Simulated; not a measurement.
Here is a crystal structure:

```yaml
crystal:
  lattice:
    - [2.50137, -0.01421, 0.00636]
    - [-1.26300, 2.11860, 0.00169]
    - [0.12518, 0.11061, 47.07854]
  atoms:
    - { symbol: C, position: [0.99848, 0.99314, 0.78406] }
    - { symbol: C, position: [0.99874, 0.98840, 0.28638] }
    - { symbol: C, position: [0.00295, 0.01259, 0.71354] }
    - { symbol: C, position: [0.99982, 0.00587, 0.21594] }
    - { symbol: C, position: [0.33674, 0.68169, 0.71353] }
    - { symbol: C, position: [0.33360, 0.67500, 0.21592] }
    - { symbol: C, position: [0.66475, 0.32406, 0.78408] }
    - { symbol: C, position: [0.66494, 0.31926, 0.28639] }
```

Summarise the structure in words.

Answer. The element is carbon. The cell holds eight atoms. The neighbours of C are three C in a trigonal planar arrangement at 1.41 to 1.44 Å. The contacts within bonding distance build C layers parallel to (001).

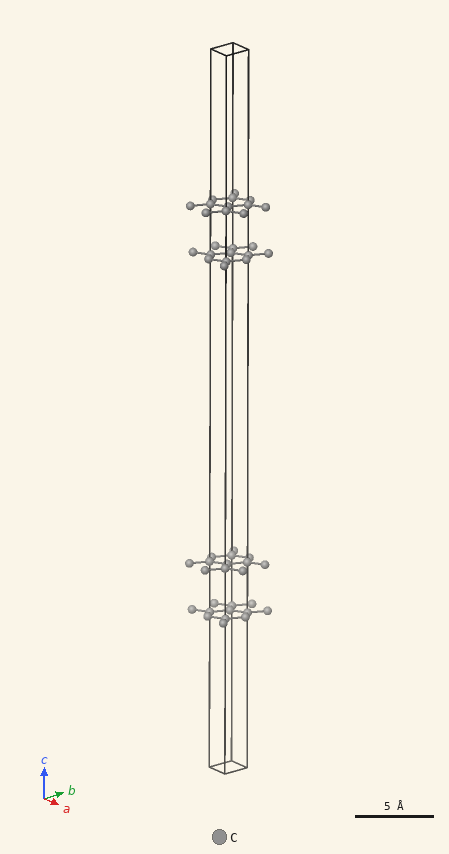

Shown here is a ball-and-stick view of the crystal, taken slightly off an axis. The edges of the simulation cell are marked. Atoms of adjacent cells appear where they bond to atoms in the box.

The structure comes from a structure listed in the Materials Project. The cell was then strained or its atoms displaced on purpose. The atoms were relaxed in a fixed cell with the program, DFT LDA, scalar-relativistic, plane waves, PAW.

A run of the LDA relaxation behind this (8 atoms in its input) took 11 min of wall time on 2 threads of Intel Xeon Platinum 8259CL (Skylake/Cascade Lake), with a peak memory of 1.1 GiB. Command: `dft run input.yaml --threads 2 --pin off --max-ram 5120MiB --backend cpu --events-out ev --progress --plain --runs-dir out`. The host was shared with other jobs. The program was a development build.
